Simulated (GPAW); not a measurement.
The calculation's input:

```
from ase import Atoms
from ase.dft.bandgap import bandgap
from ase.io import write
from ase.units import Bohr, GPa
from gpaw import GPAW, PW
from gpaw.elf import elf_from_dft_calculation

atoms = Atoms(['S', 'Mg'],
              cell=[[0.0, 2.60165, 2.60165],
                    [2.60165, 0.0, 2.60165],
                    [2.60165, 2.60165, 0.0]],
              scaled_positions=[[0.5, 0.5, 0.5],
                                [0.0, 0.0, 0.0]],
              pbc=True)

calc = GPAW(mode=PW(680),
            xc='revPBE',
            kpts={'size': (6, 6, 6), 'gamma': True},
            occupations={'name': 'fermi-dirac', 'width': 0.01},
            nbands=16,
            convergence={'density': 1e-05, 'energy': 1e-05},
            maxiter=150,
            txt='gpaw.txt')
atoms.calc = calc
energy = atoms.get_potential_energy()
forces = atoms.get_forces()
stress = atoms.get_stress()
calc.write('gs.gpw')
write('result.traj', atoms)
print(f'Energy: {energy:.6f} eV')
print('Forces (eV/A):')
print(forces.round(4))
print('Stress (GPa):', (stress / GPa).round(3))
print('Fermi level:', round(calc.get_fermi_level(), 4), 'eV')
print(f'Gap: {bandgap(calc)[0]:.4f} eV, direct: {bandgap(calc, direct=True)[0]:.4f} eV')

# fields on the real-space grid
write('density.cube', atoms, data=calc.get_pseudo_density() * Bohr**3)
write('potential.cube', atoms, data=calc.get_electrostatic_potential())
write('elf.cube', atoms, data=elf_from_dft_calculation(calc).data)
```

Command:

```sh
OMP_NUM_THREADS=1 python run.py
```

Below, planes, directions and counts refer to the conventional cell (a = 5.20 Å, b = 5.20 Å, c = 5.20 Å, α = 90.00°, β = 90.00°, γ = 90.00°).

Space group Fm-3m; computed pressure about 3 GPa in this cell.

Level of theory: Kohn-Sham DFT of a periodic cell, revPBE, GPAW PAW data sets (gpaw-data 1.2.1) (GPAW).

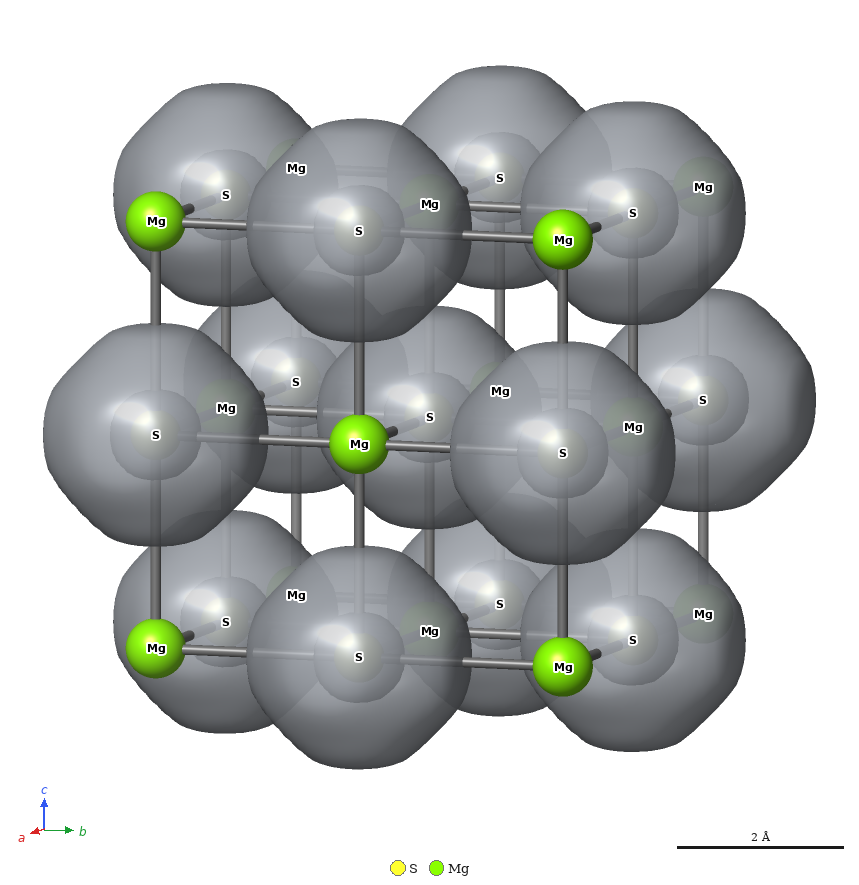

MgS. Isosurface of the ELF at 0.65 (grey), seen slightly off an axis. Core shells and regions of very low density are left out. Sticks mark near contacts.

In a PAW calculation such maps are meaningful between the atoms, not at the nuclei.

Where are the electrons localised?

Answer. The ELF exceeds this value in four regions wrapped around S (the valence shell of each), counted in one cell of 8 atoms. Regions shared between cells count once. Along the contacts the grid gives the following. Mg–S (2.60 Å): the ELF peaks at about 0.85 in the valence shell of S, 1.0 Å from its nucleus, and falls to about 0.05 next to Mg; a largely ionic contact.

Metal or insulator at this level of theory?

Answer. It is gapped, with a Kohn–Sham gap of 2.9 eV at the computed k-points (the band edges may lie off the mesh, which would make the gap smaller).

Timing: the GPAW run behind this (2 atoms in its input) took 16 s of wall time on one thread of Arm Neoverse N1. The host was shared, so the time is rough.
